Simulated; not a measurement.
Run report: Sn₁₅O₁₆, geometry relaxation (part 3 of 3)

Sn₁₅O₁₆ (defect cell, 31 atoms in the cell); DFT PBE+D3(BJ), scalar-relativistic, plane waves, PAW, no spin polarisation; cutoff 420 eV, 4×4×4 k-mesh, Gaussian smearing of 0.1 eV. The structure derives from an entry of the Crystallography Open Database.

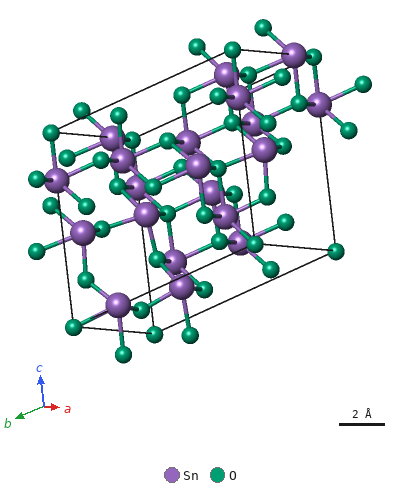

**Figure 1.** The geometry at step 3 of the log (ball-and-stick view of the cell of the calculation, seen at an oblique angle; bonded neighbours outside the cell are drawn too).

Output, continued
```
--- Relaxed structure (6 steps of the walk, 6 accepted, 0 SCFs on fresh bases) ---
  F+E_penalty+E_count = -99447.83095169 eV   max|allowed force component| = 2.159e-2 eV/Å
  atoms:
    - { symbol: Sn, position: [0.24599750624431152, 0.2417342839529325, 0.24999999999999997] }
    - { symbol: Sn, position: [0.7417342839529325, 0.7459975062443115, 0.24999999999999997] }
    - { symbol: Sn, position: [0.9901507040478805, 0.4901507040478805, 0.24999999999999997] }
    - { symbol: Sn, position: [0.2459975062443116, 0.7459975062443116, 0.754263222291379] }
    - { symbol: Sn, position: [0.49977332026556365, 0.49977332026556365, 0.7499999999999999] }
    - { symbol: Sn, position: [0.9997733202655634, 0.9997733202655634, 0.7499999999999999] }
    - { symbol: Sn, position: [0.7417342839529325, 0.2417342839529325, 0.7457367777086208] }
    - { symbol: Sn, position: [0.7543888605377362, -0.0018838284360255808, -0.006272688973761825] }
    - { symbol: Sn, position: [0.4981161715639745, 0.25438886053773624, -0.006272688973761824] }
    - { symbol: Sn, position: [0.016930543036653756, 0.7597454143666776, 0.007185128669976238] }
    - { symbol: Sn, position: [0.25974541436667764, 0.5169305430366539, 0.007185128669976238] }
    - { symbol: Sn, position: [0.5025602856967014, 0.7597454143666778, 0.4928148713300237] }
    - { symbol: Sn, position: [0.7543888605377363, 0.5106615495114981, 0.5062726889737618] }
    - { symbol: Sn, position: [0.2597454143666777, 0.002560285696701428, 0.4928148713300237] }
    - { symbol: Sn, position: [0.010661549511498128, 0.25438886053773624, 0.5062726889737618] }
    - { symbol: O, position: [0.22964353095436912, 0.729643530954369, -0.021366947261063075] }
    - { symbol: O, position: [0.0017843046617728557, 0.0025770408130915846, -0.005350467606504228] }
    - { symbol: O, position: [0.5025770408130915, 0.5017843046617727, -0.005350467606504228] }
    - { symbol: O, position: [0.744711057402601, 0.24471105740260113, -0.0012842391666830094] }
    - { symbol: O, position: [-0.004004703430715805, 0.49599529656928415, 0.501284239166683] }
    - { symbol: O, position: [0.25713477226827713, 0.25792750841959583, 0.5053504676065043] }
    - { symbol: O, position: [0.7579275084195956, 0.7571347722682769, 0.5053504676065043] }
    - { symbol: O, position: [0.5010104782154322, 0.001010478215432228, 0.5213669472610631] }
    - { symbol: O, position: [0.5010104782154321, 0.729643530954369, 0.24999999999999997] }
    - { symbol: O, position: [0.2296435309543691, 0.0010104782154321448, 0.24999999999999997] }
    - { symbol: O, position: [0.744711057402601, 0.4959952965692841, 0.24999999999999997] }
    - { symbol: O, position: [-0.004004703430715805, 0.24471105740260116, 0.24999999999999997] }
    - { symbol: O, position: [0.257134772268277, 0.5017843046617727, 0.7492072638486811] }
    - { symbol: O, position: [0.5025770408130915, 0.25792750841959583, 0.7507927361513187] }
    - { symbol: O, position: [0.0017843046617728002, 0.757134772268277, 0.7492072638486811] }
    - { symbol: O, position: [0.7579275084195958, 0.0025770408130916063, 0.7507927361513187] }
```

Trajectory as extended XYZ (Å, eV, eV/Å), 3 of the 6 frames kept, from step=1 to step=6
```
31
Lattice="0.0000 7.6731 4.7595 0.0000 -7.6731 4.7595 7.6731 0.0000 -4.7595" Properties=species:S:1:pos:R:3:forces:R:3 step=1 energy=-99446.51808
Sn    1.9183    0.0000    1.1588    0.0000   1.1629  -0.6940
Sn    1.9183    0.0000    5.9182    0.0000  -1.1629  -0.6940
Sn    1.9183    3.8366    5.9182    0.0000   0.0000   0.0653
Sn    5.7548   -3.8366    1.1588    1.1629   0.0000  -0.6940
Sn    5.7548    0.0000    1.1588    0.0000   0.0000  -0.2804
Sn    5.7548    0.0000    5.9182    0.0000   0.0000  -0.2804
Sn    5.7548    3.8366    1.1588   -1.1629   0.0000  -0.6940
Sn    0.0000    5.7548    3.6007   -0.1675   0.1675   0.0038
Sn    0.0000    1.9183    3.6007   -0.1675  -0.1675   0.0038
Sn    0.0000   -5.7548    3.6007    1.0980   1.0980   1.2990
Sn    0.0000   -1.9183    3.6007    1.0980  -1.0980   1.2990
Sn    3.8366   -1.9183    3.6007   -1.0980  -1.0980   1.2990
Sn    3.8366    1.9183    3.6007    0.1675  -0.1675   0.0038
Sn    3.8366    1.9183   -1.1588   -1.0980   1.0980   1.2990
Sn    3.8366   -1.9183   -1.1588    0.1675   0.1675   0.0038
O     0.0000   -3.8366    4.7595   -1.6371   0.0000  -0.5977
O     0.0000    0.0000    0.0000   -0.3513  -0.2090   0.0972
O     0.0000    0.0000    4.7595   -0.3513   0.2090   0.0972
O     0.0000    3.8366    4.7595    0.1414   0.0000  -0.0818
O     3.8366   -3.8366    0.0000   -0.1414   0.0000  -0.0818
O     3.8366    0.0000    0.0000    0.3513  -0.2090   0.0972
O     3.8366    0.0000    4.7595    0.3513   0.2090   0.0972
O     3.8366    3.8366    0.0000    1.6371   0.0000  -0.5977
O     1.9183   -1.9183    4.7595    0.0000   1.6371  -0.5977
O     1.9183    1.9183    0.0000    0.0000  -1.6371  -0.5977
O     1.9183    1.9183    4.7595    0.0000   0.1414  -0.0818
O     1.9183   -1.9183    0.0000    0.0000  -0.1414  -0.0818
O     5.7548   -1.9183    0.0000   -0.2090   0.3513   0.0972
O     5.7548    1.9183    0.0000    0.2090  -0.3513   0.0972
O     5.7548   -5.7548    0.0000   -0.2090  -0.3513   0.0972
O     5.7548    5.7548    0.0000    0.2090   0.3513   0.0972
31
Lattice="0.0000 7.6731 4.7595 0.0000 -7.6731 4.7595 7.6731 0.0000 -4.7595" Properties=species:S:1:pos:R:3:forces:R:3 step=3 energy=-99447.80398
Sn    1.9183    0.0255    1.1319    0.0000  -0.0380   0.0390
Sn    1.9183   -0.0255    5.8914    0.0000   0.0380   0.0390
Sn    1.9183    3.8366    5.8627    0.0000   0.0000  -0.0558
Sn    5.7803   -3.8366    1.1319   -0.0380   0.0000   0.0390
Sn    5.7548    0.0000    1.1817    0.0000   0.0000  -0.0934
Sn    5.7548    0.0000    5.9411    0.0000   0.0000  -0.0934
Sn    5.7293    3.8366    1.1319    0.0380   0.0000   0.0390
Sn   -0.0458    5.8006    3.6038   -0.0377   0.0377   0.0106
Sn   -0.0458    1.8725    3.6038   -0.0377  -0.0377   0.0106
Sn    0.0610   -5.6938    3.6744    0.0414   0.0414  -0.0232
Sn    0.0610   -1.9793    3.6744    0.0414  -0.0414  -0.0232
Sn    3.7755   -1.9793    3.6744   -0.0414  -0.0414  -0.0232
Sn    3.8824    1.8725    3.6038    0.0377  -0.0377   0.0106
Sn    3.7755    1.9793   -1.0850   -0.0414   0.0414  -0.0232
Sn    3.8824   -1.8725   -1.1556    0.0377   0.0377   0.0106
O    -0.1661   -3.8366    4.6964    0.1392   0.0000  -0.0998
O    -0.0337    0.0101    0.0312   -0.1032  -0.1998   0.0608
O    -0.0337   -0.0101    4.7907   -0.1032   0.1998   0.0608
O    -0.0173    3.8366    4.7124    0.1158   0.0000   0.0124
O     3.8539   -3.8366   -0.0471   -0.1158   0.0000   0.0124
O     3.8703    0.0101    0.0312    0.1032  -0.1998   0.0608
O     3.8703   -0.0101    4.7907    0.1032   0.1998   0.0608
O     4.0026    3.8366   -0.0630   -0.1392   0.0000  -0.0998
O     1.9183   -1.7522    4.6964    0.0000  -0.1392  -0.0998
O     1.9183    1.7522   -0.0630    0.0000   0.1392  -0.0998
O     1.9183    1.9010    4.7124    0.0000   0.1158   0.0124
O     1.9183   -1.9010   -0.0471    0.0000  -0.1158   0.0124
O     5.7649   -1.8845    0.0312   -0.1998   0.1032   0.0608
O     5.7448    1.8845    0.0312    0.1998  -0.1032   0.0608
O     5.7649   -5.7886    0.0312   -0.1998  -0.1032   0.0608
O     5.7448    5.7886    0.0312    0.1998   0.1032   0.0608
31
Lattice="0.0000 7.6731 4.7595 0.0000 -7.6731 4.7595 7.6731 0.0000 -4.7595" Properties=species:S:1:pos:R:3:forces:R:3 step=6 energy=-99447.83095
Sn    1.9183    0.0327    1.1315    0.0000  -0.0041   0.0037
Sn    1.9183   -0.0327    5.8909    0.0000   0.0041   0.0037
Sn    1.9183    3.8366    5.8556    0.0000   0.0000   0.0119
Sn    5.7875   -3.8366    1.1315   -0.0041   0.0000   0.0037
Sn    5.7548    0.0000    1.1877    0.0000   0.0000   0.0078
Sn    5.7548    0.0000    5.9472    0.0000   0.0000   0.0078
Sn    5.7221    3.8366    1.1315    0.0041   0.0000   0.0037
Sn   -0.0481    5.8030    3.6114   -0.0067   0.0067   0.0037
Sn   -0.0481    1.8701    3.6114   -0.0067  -0.0067   0.0037
Sn    0.0551   -5.6997    3.6624    0.0025   0.0025  -0.0216
Sn    0.0551   -1.9734    3.6624    0.0025  -0.0025  -0.0216
Sn    3.7814   -1.9734    3.6624   -0.0025  -0.0025  -0.0216
Sn    3.8847    1.8701    3.6114    0.0067  -0.0067   0.0037
Sn    3.7814    1.9734   -1.0971   -0.0025   0.0025  -0.0216
Sn    3.8847   -1.8701   -1.1481    0.0067   0.0067   0.0037
O    -0.1640   -3.8366    4.6674   -0.0134   0.0000   0.0107
O    -0.0411   -0.0061    0.0462    0.0084  -0.0030   0.0013
O    -0.0411    0.0061    4.8057    0.0084   0.0030   0.0013
O    -0.0099    3.8366    4.7152    0.0153   0.0000  -0.0060
O     3.8464   -3.8366   -0.0442   -0.0153   0.0000  -0.0060
O     3.8776   -0.0061    0.0462   -0.0084  -0.0030   0.0013
O     3.8776    0.0061    4.8057   -0.0084   0.0030   0.0013
O     4.0005    3.8366   -0.0921    0.0134   0.0000   0.0107
O     1.9183   -1.7543    4.6674    0.0000   0.0134   0.0107
O     1.9183    1.7543   -0.0921    0.0000  -0.0134   0.0107
O     1.9183    1.9084    4.7152    0.0000   0.0153  -0.0060
O     1.9183   -1.9084   -0.0442    0.0000  -0.0153  -0.0060
O     5.7488   -1.8772    0.0462   -0.0030  -0.0084   0.0013
O     5.7609    1.8772    0.0462    0.0030   0.0084   0.0013
O     5.7488   -5.7959    0.0462   -0.0030   0.0084   0.0013
O     5.7609    5.7959    0.0462    0.0030  -0.0084   0.0013
```

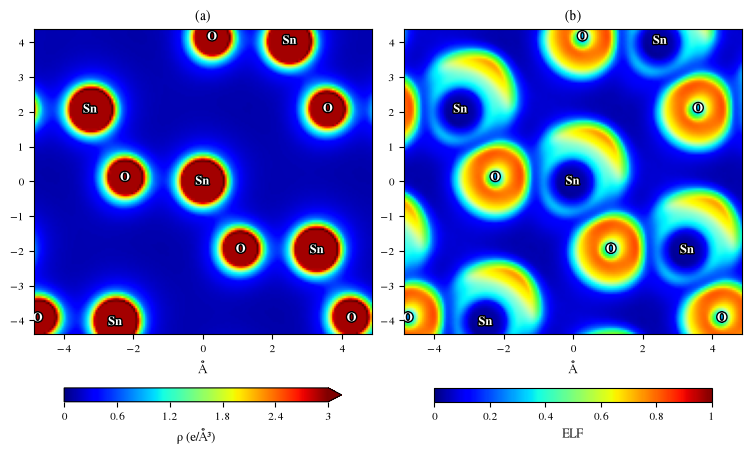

**Figure 2.** (a) valence electron density; (b) electron localisation function on the (001) plane of the calculation cell. The section cuts through Sn and O sites. Sn–O (2.20 Å): ρ at the midpoint is about 0.5 e/Å³; the ELF is about 0.20 at the midpoint; a polar contact without a shared pair, in a metal. Sn–O (2.24 Å): ρ is about 0.45 e/Å³ halfway; the ELF is about 0.20 at the midpoint (a polar contact without a shared pair, in a metal). Away from the nuclei the density in this plane falls to 0.02 e/Å³ at its lowest. The plotted fields are those of the smooth pseudo-waves, so they aren't physical inside the PAW spheres.

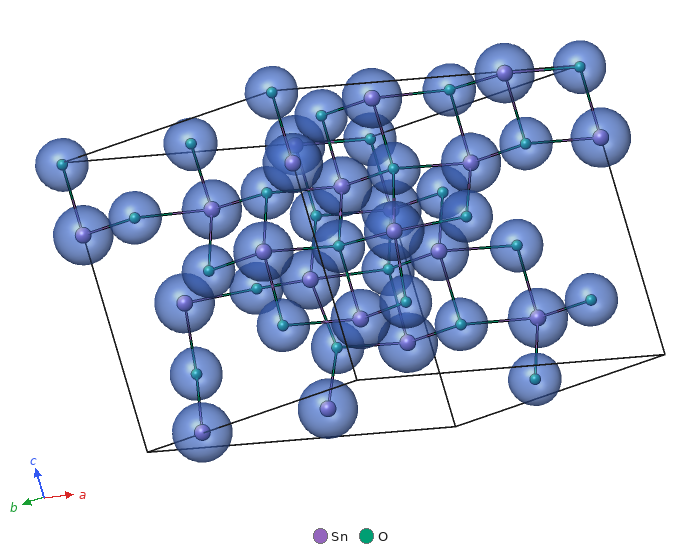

**Figure 3.** Isosurface of the valence charge density (pseudo) at 1 e/Å³ (blue), seen at an oblique angle. Sticks mark near contacts. The outline is the calculation cell. At this value the density breaks into separate islands; it holds about 65 % of the electrons treated as valence (semicore included). It is pinched off along the Sn–O (2.11 Å), Sn–O (2.20 Å), Sn–O (2.24 Å) and Sn–O (2.29 Å) contacts. On the grid the lowest density along these lines, outside the cores, is 0.6 e/Å³ (Sn–O, 2.11 Å), 0.5 e/Å³ (Sn–O, 2.20 Å), 0.46 e/Å³ (Sn–O, 2.24 Å) and 0.41 e/Å³ (Sn–O, 2.29 Å).

Results in brief

```json
{"quantity": "outcome", "value": "converged"}
{"quantity": "electrons treated", "value": "306"}
{"quantity": "free energy", "value": "−99447.8310 eV"}
{"quantity": "Fermi energy", "value": "8.595 eV"}
{"quantity": "gap on the k-point mesh", "value": "none (metallic)"}
{"quantity": "final volume", "value": "560.44 Å³"}
{"quantity": "largest force (length of the vector) at the end", "value": "0.022 eV/Å"}
{"quantity": "hardware", "value": "8 threads of Intel Xeon @ 2.70GHz, 189 GiB of memory available, shared host"}
{"quantity": "wall time", "value": "2.5 min (CPU time 19 min)"}
{"quantity": "peak memory", "value": "3.8 GiB"}
```
